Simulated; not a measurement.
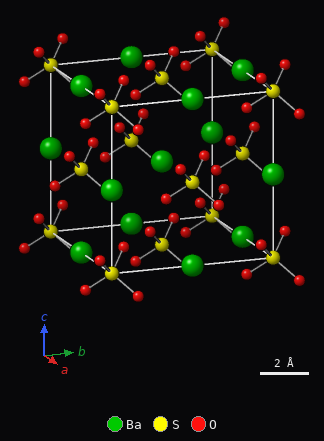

Lattice vibrations of crystalline BaSO4, space group F-43m (No. 216), at the zone centre. A ball-and-stick model of the conventional cell (4 times the calculation's cell), seen slightly off an axis. Lengths and directions refer to the drawn axes. Only the shorter bonds are drawn.

Level of theory: DFT PBEsol, scalar-relativistic, plane waves, PAW. Set-up: plane-wave cutoff 420 eV; k-point mesh 6 × 6 × 6; occupations gaussian; smearing width 0.05 eV; no spin polarisation.

Frequencies are those without the non-analytic (LO–TO) term.

Give the spectrum at this point.

The calculation's cell holds 6 atoms, so there are 15 optical modes, in 6 levels. The optical modes span T₁ + 3T₂ + E + A₁. One level is unstable (imaginary frequency).

```json
{"level": "1", "symmetry": "T₁", "frequency (cm⁻¹)": "150i", "activity": "silent"}
{"level": "2", "symmetry": "T₂", "frequency (cm⁻¹)": "62", "activity": "infrared- and Raman-active"}
{"level": "3", "symmetry": "E", "frequency (cm⁻¹)": "424", "activity": "Raman-active"}
{"level": "4", "symmetry": "T₂", "frequency (cm⁻¹)": "589", "activity": "infrared- and Raman-active"}
{"level": "5", "symmetry": "A₁", "frequency (cm⁻¹)": "981", "activity": "Raman-active"}
{"level": "6", "symmetry": "T₂", "frequency (cm⁻¹)": "1104", "activity": "infrared- and Raman-active"}
```

The displacement patterns (one member of each degenerate set):

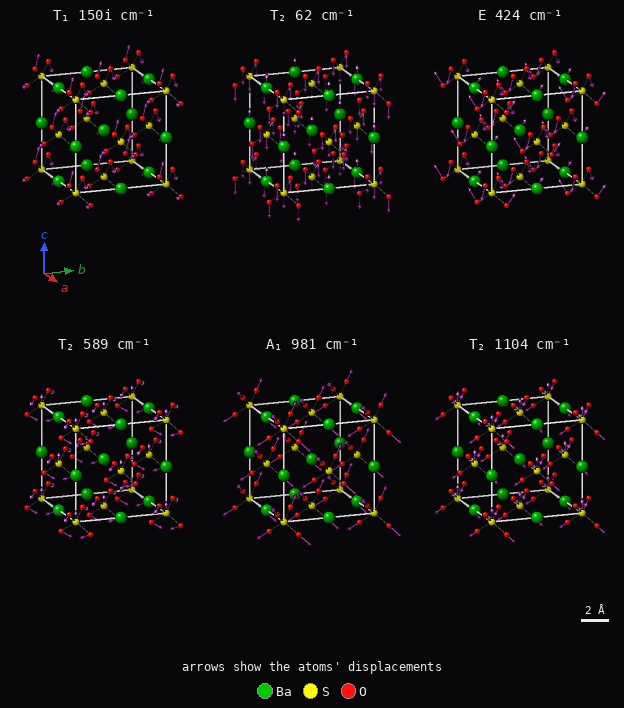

Run time: the PBEsol phonon run behind this needed 33 s on 2 threads of Arm Neoverse V1, with a peak memory of 0.45 GiB. Launch command: `dft run input.yaml --threads 2 --pin off --max-ram 5120MiB --backend cpu --events-out ev --progress --plain --runs-dir out`. The host was shared with other jobs. The program was a development build.
